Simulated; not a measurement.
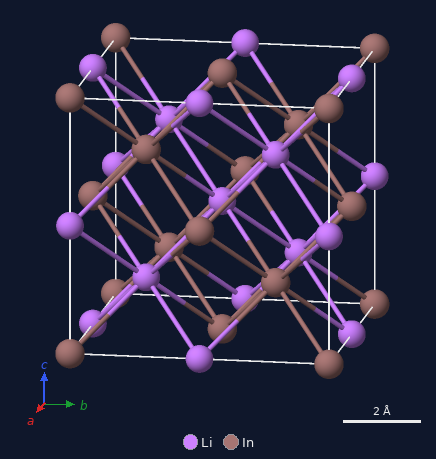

The crystal in a ball-and-stick representation, seen slightly off an axis. The frame is the conventional unit cell; atoms at its boundary are shown with their periodic copies. Cell: a = 6.90 Å, b = 6.90 Å, c = 6.90 Å, α = 90.00°, β = 90.00°, γ = 90.00°.

Starting structure: a structure as deposited in the Crystallography Open Database. Earlier steps of the study may have refined or changed the cell and positions. A calculation with the program used it as input.

**What is this?**

The stoichiometry is LiIn. The space group is Fd-3m (No. 227); the lattice is face-centred cubic. With Z = 8, the cell contains 8 Li, 8 In. Li is surrounded by four Li and four In in a cubic arrangement (about 3.0 Å to Li, 3.0 Å to In). Each In atom has four Li and four In in a cubic arrangement (about 3.0 Å to Li, 3.0 Å to In) around it. The bonds build a three-dimensional framework.

Theory: DFT LDA, scalar-relativistic, plane waves, PAW. Numerical settings: 420 eV cutoff, k-points about 0.13 Å⁻¹ apart, Gaussian smearing of 0.1 eV, no spin polarisation.

**Classify it as metallic or gapped, with the value.**

No gap: in this calculation bands cross the Fermi level.

**What net charge does each kind of atom have (Bader)?**

Li +0.83 e; In -0.83 e.

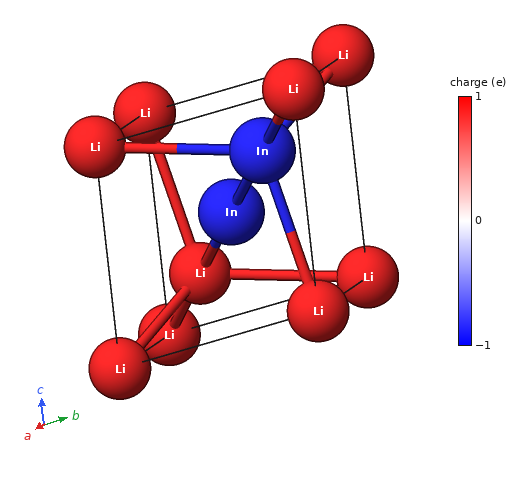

The atoms coloured by those charges. The run's cell of 4 atoms is drawn, so axes and origin can differ from the first picture.

**Is this the optimised geometry for these settings?**

No. All forces vanish to within 0.01 eV/Å. The pressure is -3.5 GPa, so the cell would contract.

The LDA single point behind this (4 atoms in its input) took 59 s (wall time) on one thread (processor not recorded). Launch command: `dft run input.yaml --threads 1 --pin off --max-ram 2560MiB --backend cpu --events-out ev --progress --plain --runs-dir out`. The program was a development build.
